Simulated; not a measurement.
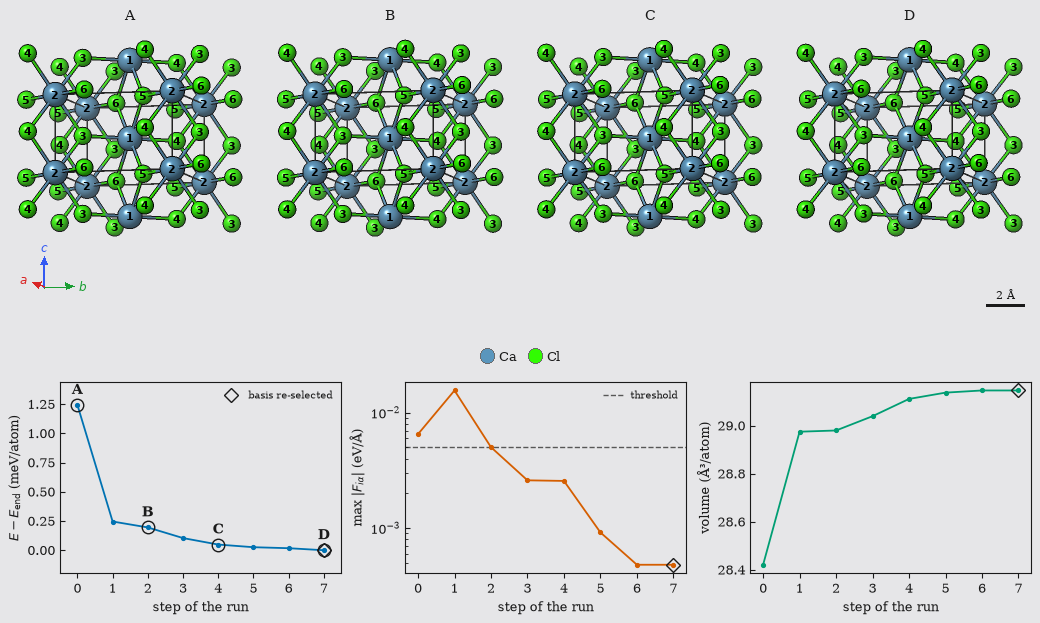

Frames of a relaxation of crystalline CaCl2 (set up in Pnnm), marked on the history of the run. Style: ball-and-stick. Shown: the cell of the calculation, from a free direction.

All numbers below come from DFT PBE, scalar-relativistic, plane waves, PAW.

The input:
```yaml
crystal:
  lattice:
    - [6.31136079, 0.0, 0.0]
    - [0.0, 6.46567372, 0.0]
    - [0.0, 0.0, 4.1787938]
  atoms:
    - { symbol: Ca, position: [0.5, 0.5, 0.5] }
    - { symbol: Ca, position: [0.0, 0.0, 0.0] }
    - { symbol: Cl, position: [0.78189359, 0.17534073, 0.5] }
    - { symbol: Cl, position: [0.21810641, 0.82465927, 0.5] }
    - { symbol: Cl, position: [0.71810641, 0.67534073, 0.0] }
    - { symbol: Cl, position: [0.28189359, 0.32465927, 0.0] }
basis:
  ecutwfc: 420
kpoints:
  mp_grid: { grid: [4, 4, 6] }
hamiltonian:
  xc: pbe
scf:
  occupations: { method: gaussian, width: 0.02 }
output:
  forces: true
  stress: true
  eigenvalues: true
  write_density: true
  write_potential: true
  elf: true
  volumetric_format: npy
relax:
  adjacent_minimum: "off"
  f_tol: 0.005
  max_steps: 80
  cell: { stress_tol: 0.05 }
```

Command:
```bash
dft run input.yaml --threads 8 --pin off --max-ram 14336MiB --backend cpu --events-out ev --progress --plain --runs-dir out
```

What happens along the run?

The energy falls by 1.2 meV per atom in 6 accepted moves (7 points after the start). Largest force component: 0.0065 eV/Å at the start, 0.00048 eV/Å at the end. The pressure goes from 0.61 to −0.01 GPa. At 1 point the geometry stayed and the basis and grid were re-selected for the new cell (energy shift of less than 0.05 meV per atom at most each time). The largest moves relative to the cell, 0.14 Å, are those of Cl3, Cl4, Cl5 and Cl6. Cl5 goes along [−1 1 0]. Ca stays in place. The drawn cell changes as follows: a 6.311 → 6.432 Å (+1.9 %), b 6.466 → 6.482 Å (+0.3 %), c 4.179 → 4.195 Å (+0.4 %); the volume changes by +2.6 %. Among the contacts that change: Ca1–Cl3 2.752 → 2.774 Å, Ca1–Cl5 2.747 → 2.759 Å. The space group stays Pnnm (No. 58). The run took 65 s on 8 threads of Intel(R) Xeon(R) Processor @ 2.50GHz (Skylake/Cascade Lake) (shared host), peak memory 0.7 GiB. Energy changes below include the shifts from bases selected anew. From step 0 to 2: volume +2.0 %, energy −1.0 meV per atom. From step 2 to 4: Cl atoms move most (0.07 Å), volume +0.5 %, energy −0.1 meV per atom. From step 4 to 7: Cl atoms move most (0.06 Å), volume +0.1 %, energy 0.0 meV per atom.
